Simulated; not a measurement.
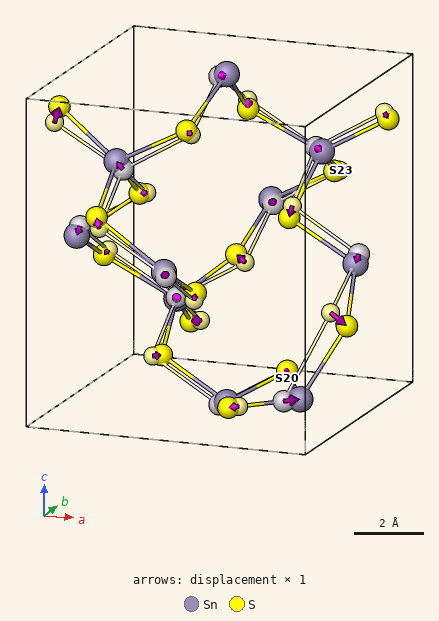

This is a relaxation of a defect cell of composition Sn7S16 (cell charge −4) (started half-way along a vacancy jump, in the symmetry of that start). The starting structure is drawn faded, the final one solid; purple arrows show the displacements, at their true length.

Style: ball-and-stick. Shown: the cell of the calculation, slightly off an axis.

The calculation used an electronic-structure code, DFT PBE, scalar-relativistic, plane waves, PAW. (plane-wave cutoff 420 eV; k-point mesh 4 × 4 × 2; occupations gaussian; smearing width 0.05 eV; no spin polarisation; atoms relaxed in a fixed cell; force threshold 0.02 eV/Å; at most 60 steps)

Q: What happened in the run?

A: The largest moves, 0.63 Å, are those of S atoms. By element the largest moves are S 0.63 Å, Sn 0.53 Å. The cell doesn't change. Among the contacts that change: S–Sn 1.434 → 2.281 Å, S–Sn 3.385 → 2.787 Å, S–Sn 2.905 → 2.536 Å, S–Sn 2.434 → 2.278 Å. New near contacts form: S–Sn (3.38 → 2.79 Å). Bond angles that change, for instance: S–Sn–S 104.9° → 120.0°, Sn–S–Sn 141.5° → 127.0°, Sn–S–Sn 107.8° → 121.6°. The energy falls by 25.156 eV per cell of the calculation in 8 accepted moves (10 points after the start). The largest force component goes from 99 to 0.012 eV/Å. The line search rejected the trial steps at points 6, 9 of the run, counted from 0.

Limits of the set-up: the cell is charged, on a uniform background, and energies carry no finite-size correction.

Cost: the PBE relaxation behind this (23 atoms in its input) took 7.3 min of wall time on 4 threads of Arm Neoverse V2, with a peak memory of 2.4 GiB. Launch command: `dft run input.yaml --threads 4 --pin off --max-ram 9216MiB --backend cpu --events-out ev --progress --plain --runs-dir out`. The host was shared with other jobs. The program was a development build.
